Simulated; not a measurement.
## Energy of Al$_{2}$Cu along a strain of the cell

System: Al$_{2}$Cu (Cmmm, 3 atoms in the cell).
Method: DFT PBEsol, scalar-relativistic, plane waves, PAW, no spin polarisation.

The 8 runs differ only in the geometry, by a strain of the cell at fixed fractional positions. Against run 5, the strain is εxx = −0.01 η, εxy = η and εyy = −0.01 η. The structure derives from a Materials Project entry.

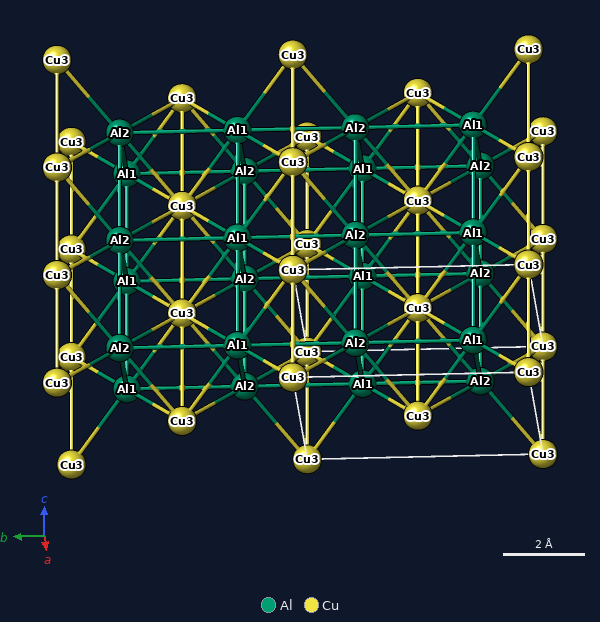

Figure 1. The structure of run 5 (ball-and-stick view of the cell 2 times as large as that of the calculation, set on its symmetry axes, repeated 1 × 2 × 3, seen at an oblique angle; atoms are numbered from 1 in the order of the input).

## Input of run 5
```yaml
crystal:
  lattice:
    - [4.0841721988, 0.0459469372, 0.0]
    - [0.0459469372, 4.0841721988, 0.0]
    - [0.0, 0.0, 2.8463947459]
  atoms:
    - { symbol: Al, position: [0.5, 0.0, 0.5] }
    - { symbol: Al, position: [0.0, 0.5, 0.5] }
    - { symbol: Cu, position: [0.0, 0.0, 0.0] }
basis:
  ecutwfc: 420
kpoints:
  mp_grid: { grid: [12, 12, 16] }
hamiltonian:
  xc: pbesol
scf:
  occupations: { method: gaussian, width: 0.15 }
output:
  forces: true
  stress: true
  eigenvalues: true
```

Command:
```bash
dft run input.yaml --threads 1 --pin off --max-ram 2560MiB --backend cpu --events-out ev --progress --plain --runs-dir out
```

Run 2 differs from it as follows:
```diff
-    - [4.0841721988, 0.0459469372, 0.0]
-    - [0.0459469372, 4.0841721988, 0.0]
+    - [4.0841721988, -0.061262583, 0.0]
+    - [-0.061262583, 4.0841721988, 0.0]
```

## Results, with one run withheld

| run | strain parameter η (%) | free energy per atom, from the lowest run given (meV) | pressure (GPa) |
| --- | --- | --- | --- |
| 1 | −4.1255 | 8.55 | 0.36 |
| 2 | −2.6253 | ? | ? |
| 3 | −0.7501 | 0.00 | 0.06 |
| 4 | −0.3750 | 0.43 | 0.07 |
| 5 | 0.0000 | 1.14 | 0.10 |
| 6 | 0.7501 | 3.36 | 0.17 |
| 7 | 1.1251 | 4.84 | 0.22 |
| 8 | 1.5002 | 6.58 | 0.29 |

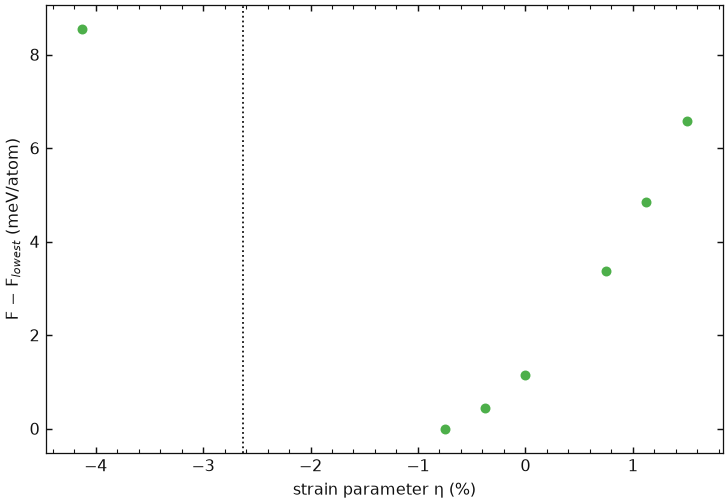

Figure 2. Free energy per atom of the runs given; the dotted line marks run 2.

Estimate the energy of run 2 from the others.

A cubic polynomial in the coordinate, fitted to the 7 runs given, misses them by at most 0.01 meV per atom. With x = η + 0.2679, it reads F = 0.61208 + 1.7413 x + 0.94377 x² − 0.010641 x³ (meV per atom). At run 2 it gives 1.89 meV per atom, and the run itself gives 2.12. The fit has its minimum at η = −1.1765 %.

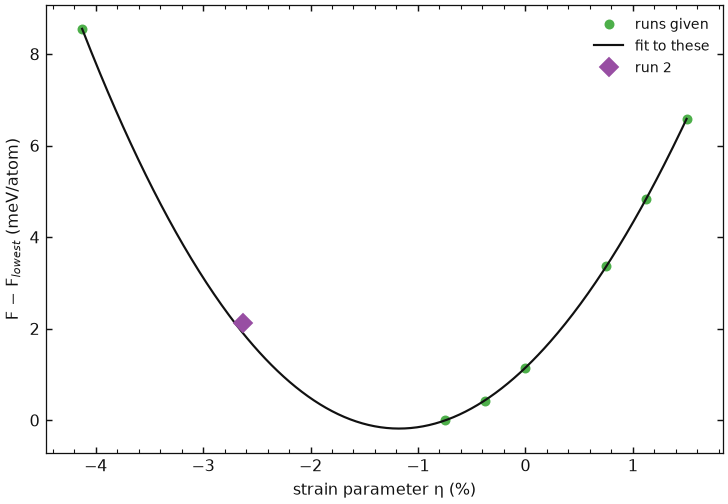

Figure 3. The fit and the withheld run.

## Output, shortened to warnings, some set-up lines, iterations and results (run 2)
```
Basis set: ecut = 420 eV, 937 PW (Γ), exchange–correlation on 60×60×40 points (8 copies of the dense FFT grid, shifted against one another)
Symmetry: 8 space group operations
k-points: 387 of 2304
Initial density: superposition of atomic densities (neutral atoms: chi_scale 0, normalization atom), corrected by the library's trained network
[...]
SCF iter   1: F=—  HF=-7637.964355 eV  |F-HF|=—  |Δ(HF+E_count)|=         —  Δρ=1.43e-2  dr2=6.25e-2  ethr=1.77e-3  ⟨swp⟩=5.1  Hψ=33145  notcnv=0
SCF iter   2: F=—  HF=-7637.954508 eV  |F-HF|=—  |Δ(HF+E_count)|=   9.85e-3  Δρ=1.25e-3  dr2=1.32e-3  ethr=2.50e-4  ⟨swp⟩=2.0  Hψ=12857  notcnv=0  defer=14
SCF iter   3: F=—  HF=-7637.953757 eV  |F-HF|=—  |Δ(HF+E_count)|=   7.51e-4  Δρ=1.62e-3  dr2=1.63e-3  ethr=5.30e-6  ⟨swp⟩=2.3  Hψ=10101  notcnv=0  defer=14
SCF iter   4: F=—  HF=-7637.953412 eV  |F-HF|=—  |Δ(HF+E_count)|=   3.44e-4  Δρ=4.49e-4  dr2=1.99e-4  ethr=5.30e-6  ⟨swp⟩=2.1  Hψ=9406  notcnv=0  defer=14
SCF iter   5: F=—  HF=-7637.953383 eV  |F-HF|=—  |Δ(HF+E_count)|=   2.99e-5  Δρ=1.06e-4  dr2=1.11e-5  ethr=7.95e-7  ⟨swp⟩=2.1  Hψ=8052  notcnv=0  defer=14
SCF iter   6: F=—  HF=-7637.953425 eV  |F-HF|=—  |Δ(HF+E_count)|=   4.24e-5  Δρ=2.44e-5  dr2=4.93e-7  ethr=4.43e-8  ⟨swp⟩=2.3  Hψ=9655  notcnv=0  defer=14
SCF iter   7: F=-7637.953425 eV  HF=-7637.953425 eV  |F-HF|=8.85e-9  |Δ(HF+E_count)|=   6.69e-8  Δρ=6.20e-6  dr2=2.09e-8  ethr=4.00e-10  ⟨swp⟩=5.6  Hψ=28208  notcnv=0
SCF 1 converged in 7 iterations: F = -7637.953425 eV  dr2 = 2.09e-8
SCF converged after 7 iterations
Free energy (F): -7637.953425 eV
Harris-Foulkes:  -7637.953425 eV  (|F-HF|=8.85e-9)
Internal energy: -7637.943798 eV  (E = F + TS)
E sigma→0 (E₀):  -7637.948612 eV
Entropy (-TS):   -0.009627 eV (-3.209 meV/atom)
Fermi energy:    9.546158 eV
--- Per-component energies (eV) ---
  E_band       = -492.729025
  E_kinetic    = 346.506670
  E_local      = -6155.603674  (includes V_loc(G=0)·N_el)
  E_nonlocal   = 407.031824
  E_hartree    = 2766.581198
  E_xc         = -168.715053
  E_vxc        = -174.931217  (∫ρ·V_xc dr)
  E_paw        = -2531.528720  (= ΣΔE_a)
  E_vpaw       = -448.887814  (= ΣTr[D̂ρ^β])
  E_aug_tail   = 0.000229  (compensation charges beyond the density's cutoff)
  E_ewald      = -2302.460753
  E_core_change = 0.244480  (= ΣΔE_core)
  E_smearing   = -0.009627  (= −TS)
  E_closure    = -0.000000  (closes the sum)
  Σ components = -7637.953425   (vs F -7637.953425, Δ=0.00e0)
--- Forces (eV/Å), atoms counted from 1 ---
  atom   1  Al     0.00000000    -0.00000000     0.00000000
  atom   2  Al     0.00000000    -0.00000000     0.00000000
  atom   3  Cu     0.00000000     0.00000000     0.00000000
  max |Σ_I F_I| component: 1.00e-31 eV/Å
--- Stress (GPa, compression-positive) ---
        0.388969       1.491880       0.000000
        1.491880       0.388969       0.000000
        0.000000       0.000000      -0.388679
  P = ⅓ Tr σ = 0.1298 GPa (1.298 kbar)
```

Run times: 8 timed runs behind this (PBEsol single point; inputs of 3 atoms) took 16 s of wall time each, on one thread of Arm Neoverse V2. The hosts were shared with other jobs. The program was a development build.
